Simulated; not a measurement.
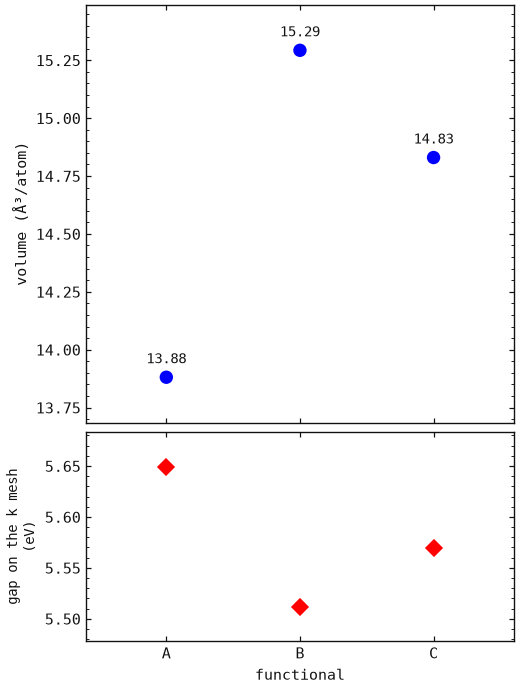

The plot gives the computed volume by functional, with the gap on the k mesh below, for SiO₂, space group P4_12_12 (No. 92). The labels are replaced by letters. In alphabetical order the cases are: PBE; PBE+D3(BJ); PBEsol.

The given structure:
```xyz
12
Lattice="4.9820 0.0000 0.0000 0.0000 4.9820 0.0000 0.0000 0.0000 6.9630" Properties=species:S:1:pos:R:3 pbc="T T T"
Si    1.4895    1.4895    0.0000
Si    1.0015    3.9805    1.7408
Si    3.4925    3.4925    3.4815
Si    3.9805    1.0015    5.2222
O     1.1951    0.5155    1.2403
O     1.9755    3.6861    2.9811
O     3.7869    4.4665    4.7218
O     3.0065    1.2959    6.4626
O     3.6861    1.9755    3.9819
O     4.4665    3.7869    2.2412
O     1.2959    3.0065    0.5004
O     0.5155    1.1951    5.7227
```

Method: volume and cell lengths of one structure relaxed by several density functionals; plane waves with PAW datasets, Γ-centred k mesh. All runs: no spin polarisation.

| setting | value |
| --- | --- |
| occupations | Gaussian |
| smearing width | 0.02 eV |

The space group named is that of the starting cell.

Which letter stands for which functional?

Answer. A: PBE+D3(BJ) (13.9 Å³/atom); B: PBE (15.3 Å³/atom); C: PBEsol (14.8 Å³/atom).

Wall times with 12 atoms in the input, where recorded: PBEsol cell relaxation, 53 s; PBE+D3(BJ) cell relaxation, 64 s; PBE cell relaxation, 79 s. They ran on 4 threads of Intel Xeon at 2.7 GHz. This isn't a like-for-like benchmark. The hosts were shared, so the times are rough. The program was a development build.
